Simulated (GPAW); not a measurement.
# HgSe (F-43m) in GPAW: equation of state with LDA

Aim: the equation of state of HgSe with LDA.

Program: GPAW 26.7.0. These are calculated values, not measurements. Logs are shortened: lines on timing, memory, paths and dates and some standing lists are left out, and cuts for length are marked. The log counts tension as positive stress, the text compression.

**The experiment to reproduce.**

“The pseudo-binary mercury chalcogenide alloy HgSe0.7S0.3 at high pressure: a mechanism of the zinc blende/cinnabar reconstructive phase transition”, 2002, arxiv:cond-mat/0209548 quotes, for a bulk crystal of HgSe: bulk modulus 51.6 ± 0.2 GPa.

The runs below are set against these values where they give the same quantity.

### Step 1. The structure

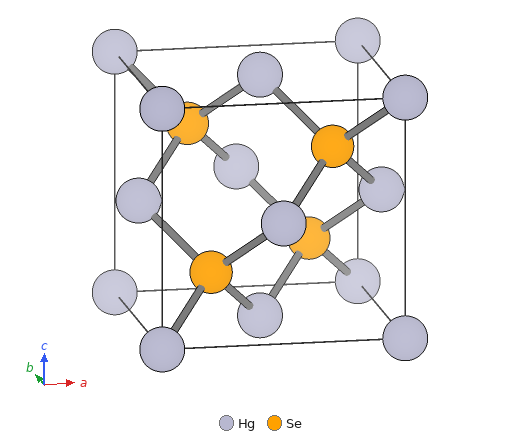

The structure, seen slightly off an axis (mercury light grey, selenium orange).

### Step 2. Equation of state, LDA

run.py

```python
from ase.eos import EquationOfState
from ase.io import Trajectory, read
from ase.units import GPa
from gpaw import GPAW, PW, setup_paths

setup_paths.insert(0, '.')

atoms = read('HgSe.xyz')

traj = Trajectory('eos.traj', 'w')
volumes, energies = [], []
for x in [0.94, 0.96, 0.98, 1.0, 1.02, 1.04, 1.06]:
    a = atoms.copy()
    a.set_cell(atoms.cell * x**(1 / 3), scale_atoms=True)
    calc = GPAW(mode=PW(600),
                xc='LDA',
                kpts={'size': (6, 6, 6), 'gamma': True},
                occupations={'name': 'fermi-dirac', 'width': 0.05},
                setups={'Hg': 'jth', 'Se': 'jth'},
                nbands=-9,
                convergence={'density': 1e-05, 'energy': 1e-05},
                maxiter=150,
                txt=f'eos-{x:.2f}.txt')
    a.calc = calc
    energies.append(a.get_potential_energy(force_consistent=True))
    volumes.append(a.get_volume())
    p = -a.get_stress()[:3].mean() / GPa
    calc.write(f'eos-{x:.2f}.gpw')
    traj.write(a)
    print(f'{x:.2f} {volumes[-1]:10.4f} A^3 {energies[-1]:14.6f} eV {p:9.3f} GPa', flush=True)

v0, e0, B = EquationOfState(volumes, energies, eos='birchmurnaghan').fit()
print(f'V0 = {v0:.4f} A^3, E0 = {e0:.6f} eV, B0 = {B / GPa:.2f} GPa')
```

HgSe.xyz

```xyz
2
Lattice="0.0000000000 3.0390000000 3.0390000000 3.0390000000 0.0000000000 3.0390000000 3.0390000000 3.0390000000 0.0000000000" Properties=species:S:1:pos:R:3 pbc="T T T"
Hg     0.0000000000      0.0000000000      0.0000000000
Se     4.5585000000      4.5585000000      4.5585000000
```

Potentials or basis: JTH PAW 2.0, LDA, pw.

The run is started by

```bash
$ OMP_NUM_THREADS=1 python run.py
```

The log of the run:

```text
__  _  _
 | _ |_)|_||  |
 |__||  | ||/\| - 26.7.0

Input parameters:
  mode=PW(ecut=600.0),
  convergence={'density': 1e-05, 'energy': 1e-05},
  kpts=MonkhorstPack(size=(6, 6, 6), gamma=True),
  maxiter=150,
  nbands=-9,
  occupations=Occupations(name='fermi-dirac', width=0.05),
  setups={'Hg': 'jth', 'Se': 'jth'},
  xc=XC(name='LDA')

Diagonalizing LCAO Hamiltonian
Converting LCAO to pw mode

                     Se

       Hg

Atoms  # Å, Bohr magnetons
|   | symbol |        x |        y |        z |    initial magnetic moments |
|---|--------|----------|----------|----------|-----------------------------|
| 0 |     Hg | 0.000000 | 0.000000 | 0.000000 | ( 0.0000,  0.0000,  0.0000) |
| 1 |     Se | 4.496891 | 4.496891 | 4.496891 | ( 0.0000,  0.0000,  0.0000) |

Unit cell  # Å
| periodic |        x |        y |        z |  lengths |    angles |
|----------|----------|----------|----------|----------|-----------|
|      yes | 0.000000 | 2.997927 | 2.997927 | 4.239710 | 60.000000 |
|      yes | 2.997927 | 0.000000 | 2.997927 | 4.239710 | 60.000000 |
|      yes | 2.997927 | 2.997927 | 0.000000 | 4.239710 | 60.000000 |

Number of symmetries: 24
Symmetry operations  # r_c * U_cc + t_c -> r_c
|    | kind |            matrix            |
|----|------|------------------------------|
|  0 |  E   |  1, 0, 0,  0, 1, 0,  0, 0, 1 |
|  1 |  σ   |  1, 0, 0,  0, 0, 1,  0, 1, 0 |
|  2 |  σ   |  1, 0,-1,  0, 1,-1,  0, 0,-1 |
|  3 |  C3  |  1, 0,-1,  0, 0,-1,  0, 1,-1 |
|  4 |  C3  |  1,-1, 0,  0,-1, 1,  0,-1, 0 |
|  5 |  σ   |  1,-1, 0,  0,-1, 0,  0,-1, 1 |
|  6 |  σ   |  0, 1, 0,  1, 0, 0,  0, 0, 1 |
|  7 |  C3  |  0, 1, 0,  0, 0, 1,  1, 0, 0 |
|  8 |  C2  |  0, 1,-1,  1, 0,-1,  0, 0,-1 |
|  9 |  S4  |  0, 1,-1,  0, 0,-1,  1, 0,-1 |
| 10 |  C3  |  0, 0, 1,  1, 0, 0,  0, 1, 0 |
| 11 |  σ   |  0, 0, 1,  0, 1, 0,  1, 0, 0 |
| 12 |  S4  |  0, 0,-1,  1, 0,-1,  0, 1,-1 |
| 13 |  C3  |  0, 0,-1,  0, 1,-1,  1, 0,-1 |
| 14 |  S4  |  0,-1, 1,  1,-1, 0,  0,-1, 0 |
| 15 |  C2  |  0,-1, 1,  0,-1, 0,  1,-1, 0 |
| 16 |  C3  |  0,-1, 0,  1,-1, 0,  0,-1, 1 |
| 17 |  S4  |  0,-1, 0,  0,-1, 1,  1,-1, 0 |
| 18 |  S4  | -1, 1, 0, -1, 0, 1, -1, 0, 0 |
| 19 |  C3  | -1, 1, 0, -1, 0, 0, -1, 0, 1 |
| 20 |  C3  | -1, 0, 1, -1, 1, 0, -1, 0, 0 |
| 21 |  S4  | -1, 0, 1, -1, 0, 0, -1, 1, 0 |
| 22 |  σ   | -1, 0, 0, -1, 1, 0, -1, 0, 1 |
| 23 |  C2  | -1, 0, 0, -1, 0, 1, -1, 1, 0 |

BZ-sampling:
  Number of BZ points: 216
  Number of IBZ points: 16

  Monkhorst-Pack size: [6, 6, 6]
  Monkhorst-Pack shift: [0.08333333333333333, 0.08333333333333333, 0.08333333333333333]

K-points  # in reciprocal-cell coordinates
|     |                                coordinates |     weight |
|-----|--------------------------------------------|------------|
|   0 | (  0.00000000,   0.00000000,   0.00000000) | 0.00462963 |
|   1 | (  0.16666667,   0.16666667,   0.00000000) | 0.02777778 |
|   2 | (  0.16666667,   0.16666667,   0.16666667) | 0.03703704 |
|   3 | (  0.33333333,   0.16666667,   0.16666667) | 0.05555556 |
|   4 | (  0.33333333,   0.33333333,  -0.33333333) | 0.05555556 |
|   5 | (  0.33333333,   0.33333333,   0.00000000) | 0.02777778 |
|   6 | (  0.33333333,   0.33333333,   0.16666667) | 0.11111111 |
|   7 | (  0.33333333,   0.33333333,   0.33333333) | 0.03703704 |
|   8 | (  0.50000000,   0.33333333,  -0.33333333) | 0.11111111 |
|   9 | (  0.50000000,   0.33333333,  -0.16666667) | 0.05555556 |
| ... |                                            |            |
|  15 | (  0.50000000,   0.50000000,   0.50000000) | 0.01851852 |

Plane wave coefficients: 1820
Cutoff: 600.0 eV

Spin-components: 1 (collinear spins)
Bands:           18
Projectors:      10
Spin-degeneracy: 2
Datatype:        complex128

Parallelization:
  kpt:    1
  domain: 1
  band:   1

Density:
  Valence electrons: 18.0
  Components: 1
  Grid points: [24 24 24]
  Charge: 0.0  # |e|

Potential:
  Grid points: [24 24 24]

species:
  Hg:
    name:    Mercury
    Z:       80.0
    valence: 12
    core:    68
    charge:  0.0  # [|e|]
    compensation charges:
      type: sinc
      rc: 1.19  # [Å]
      lmax: 2
    cutoffs:
      filter: 1.27  # [Å]
      core: 2.72  # [Å]
    projectors
    | kind |    occ | energy [eV] | rcut [Å] |
    |------|--------|-------------|----------|
    |   6s |  2.000 |      -7.128 |    1.270 |
    |    s |        |      37.416 |    1.270 |
    |   6p |  0.000 |      -1.184 |    1.270 |
    |    p |        |      61.226 |    1.270 |
    |   5d | 10.000 |     -10.069 |    1.270 |
    |    d |        |       6.803 |    1.270 |

    Using partial waves for Hg as LCAO basis

  Se:
    name:    Selenium
    Z:       34.0
    valence: 6
    core:    28
    charge:  0.0  # [|e|]
    compensation charges:
      type: bessel
      rc: 1.06  # [Å]
      lmax: 2
    cutoffs:
      filter: 1.17  # [Å]
      core: 2.70  # [Å]
    projectors
    | kind |    occ | energy [eV] | rcut [Å] |
    |------|--------|-------------|----------|
    |   4s |  2.000 |     -17.483 |    1.170 |
    |    s |        |      20.409 |    1.170 |
    |   4p |  4.000 |      -6.655 |    1.008 |
    |    p |        |      40.817 |    1.008 |

    Using partial waves for Se as LCAO basis

Reference energy: -599705.352716  # eV

eigensolver:
  PPCG
  Converge bands: occupied
  niter=2

density mixing:
  MSR1-Mixer
  Pratt-step length: 0.05
  Maximum mixing coefficient: 0.75
  Old densities: 10
  SVD Regularization: 0.005
  Good broyden scale: 1.0
  Trust region scale: 1.0
  Backstep threshold: 4.0
  History deletion threshold: 6.0
  Fourier metric: weight=20.0, sigma=0.015

occupation numbers:
  Fermi-Dirac:
    width: 0.0500  # eV

poisson solver:
  ecut: 4800.0  # eV

xc functional:
  name: None

convergence criteria:
- Maximum integral of absolute [dens]ity change: 1e-05 electrons / valence electron
- Maximum [total energy] change in last 3 cyles: 1e-05 eV / valence electron
- Maximum integral of absolute [eigenst]ate change: 4e-08 eV^2 / valence electron
maximum number of iterations: 150

SCF iterations
|iter     | |      energy | eigst |  dens |
|---------|-|-------------|-------|-------|
|iter:   1| |   -5.220974 | -0.30 |       |
|iter:   2| |   -5.303811 | -0.92 | -1.29 |
|iter:   3| |   -5.183560 | -1.09 | -1.33 |
|iter:   4| |   -5.133791 | -1.80 | -1.68 |
|iter:   5| |   -5.132962 | -2.50 | -2.08 |
|iter:   6| |   -5.132847 | -3.69 | -2.68 |
|iter:   7| |   -5.132873c| -4.69 | -3.20 |
|iter:   8| |   -5.132880c| -5.26 | -3.55 |
|iter:   9| |   -5.132881c| -5.87 | -4.04 |
|iter:  10| |   -5.132881c| -6.65 | -4.68 |
|iter:  11| |   -5.132882c| -7.28 | -4.95 |
|iter:  12| |   -5.132882c| -7.64c| -5.62c|

Converged in 12 steps
Energy contributions relative to reference atoms: (reference = -599705.352716)

Energy contributions:
  Kinetic:           8.344937
  Coulomb:          -5.634671
  Zero:              0.156204
  External:          0.000000
  Xc:               -7.998875
  Entropy:          -0.000954
  Spinorbit:         0.000000
  ----------------------------
  Free energy:      -5.133358
  Extrapolated:     -5.132882

dipole moment: (-21.533843, -21.533843, -21.533843)  # |e|*Ang

Fermi level: 3.362
Eigenvalues  # (at kpt = [0.000, 0.000, 0.000])
| band index |      eig [eV] | occ [0-2] |
|------------|---------------|-----------|
|          0 |       -10.543 |     2.000 |
|        ... |               |           |
|          2 |        -4.132 |     2.000 |
|          3 |        -4.132 |     2.000 |
|          4 |        -3.311 |     2.000 |
|          5 |        -3.311 |     2.000 |
|          6 |         2.212 |     2.000 |
|          7 |         3.325 |     1.348 |
|          8 |         3.325 |     1.348 |
|          9 |         3.325 |     1.348 |
|         10 |         8.651 |     0.000 |
|         11 |         8.651 |     0.000 |
|         12 |         8.651 |     0.000 |
|         13 |        11.663 |     0.000 |
|         14 |        14.825 |     0.000 |
|         15 |        14.825 |     0.000 |
|         16 |        15.117 |     0.000 |
|         17 |        15.117 |     0.000 |

No gap
No difference between direct/indirect transitions

Stress tensor  # eV/Ang^3
|         x |         y |         z |
|-----------|-----------|-----------|
| -0.015184 | -0.000000 |  0.000000 |
| -0.000000 | -0.015184 |  0.000000 |
|  0.000000 |  0.000000 | -0.015184 |

# Writing to eos-0.96.gpw (mode='')
```

Run time: 42 s. Hardware: 1 thread of Intel Xeon 6975P-C (Granite Rapids), shared host; peak memory 0.23 GiB.

Results:

```yaml
Equilibrium_volume: 27.97 Å³/atom
Bulk_modulus: 59 GPa
Pressure_derivative_of_the_bulk_modulus: "5.5 (rough: it moves with the points fitted)"
```

Energy against volume, from the lowest point:
```tsv
volume (Å³/atom)	energy (meV/atom)
26.383	18.78
26.944	7.60
27.505	1.43
28.067	0.00
28.628	2.65
29.189	9.14
29.751	18.26
```

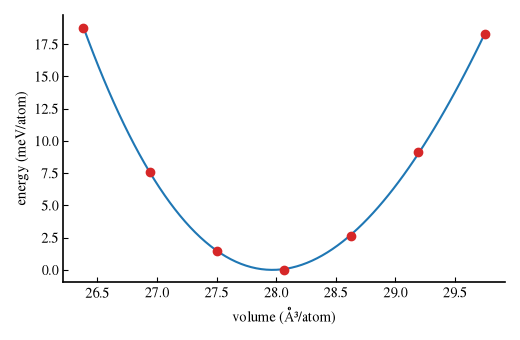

Energy against volume with the fitted curve.

Caveat: the program truncates these outside data sets.

### Step 3. Comparison with measurements

Step 2. Measured bulk modulus of HgSe: 51.6 GPa (quoted in “The pseudo-binary mercury chalcogenide alloy HgSe0.7S0.3 at high pressure: a mechanism of the zinc blende/cinnabar reconstructive phase transition”, 2002, arxiv:cond-mat/0209548). This calculation gives 59 GPa (+14.6 %). The fit is for a static lattice scaled at fixed shape and fixed fractional positions.
